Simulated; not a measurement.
System: Si (slab).

```
Si
1.0
     3.84216    0.00000    0.00000
    -1.92108    3.32740    0.00000
     0.00000    0.00000   28.33270
Si
10
Direct
  0.33333 0.66667 0.27055
  0.00000 0.00000 0.29235
  0.00000 0.00000 0.37597
  0.66667 0.33333 0.40295
  0.66667 0.33333 0.48622
  0.33333 0.66667 0.51378
  0.33333 0.66667 0.59705
  0.00000 0.00000 0.62403
  0.00000 0.00000 0.70765
  0.66667 0.33333 0.72945
```

Theory: DFT PBEsol, scalar-relativistic, plane waves, PAW.

What will maps of the valence pseudo-density and electron localisation function show?

Answer. Si–Si (2.30 Å): ρ is about 0.59 e/Å³ halfway; the ELF peaks at about 0.95 between the atoms.
Si–Si (2.35 Å): ρ at the midpoint is about 0.57 e/Å³; the ELF peaks at about 0.95 between the atoms.

Does the calculation give a band gap?

Answer. It has no gap at the Fermi level in this calculation.

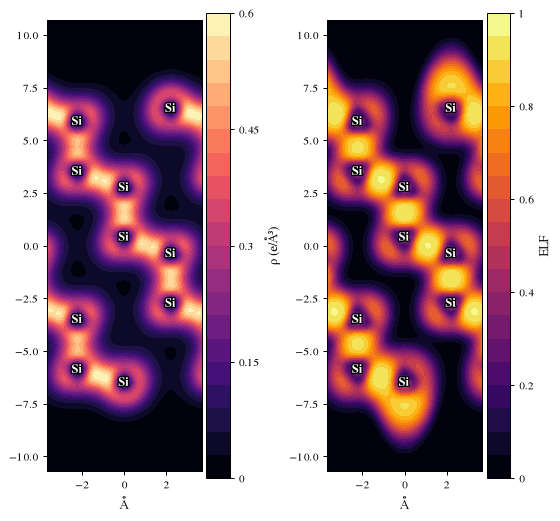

Computed valence pseudo-density and electron localisation function on the (110) plane of the calculation cell, a cut from vacuum to vacuum, in this order. 

Timing: the PBEsol relaxation behind this (10 atoms in its input) took 57 s of wall time on one thread of Intel Xeon Platinum 8259CL (Skylake/Cascade Lake). Command: `dft run input.yaml --threads 1 --pin off --max-ram 2560MiB --backend cpu --events-out ev --progress --plain --runs-dir out`. The host was shared with other jobs. The program was a development build.
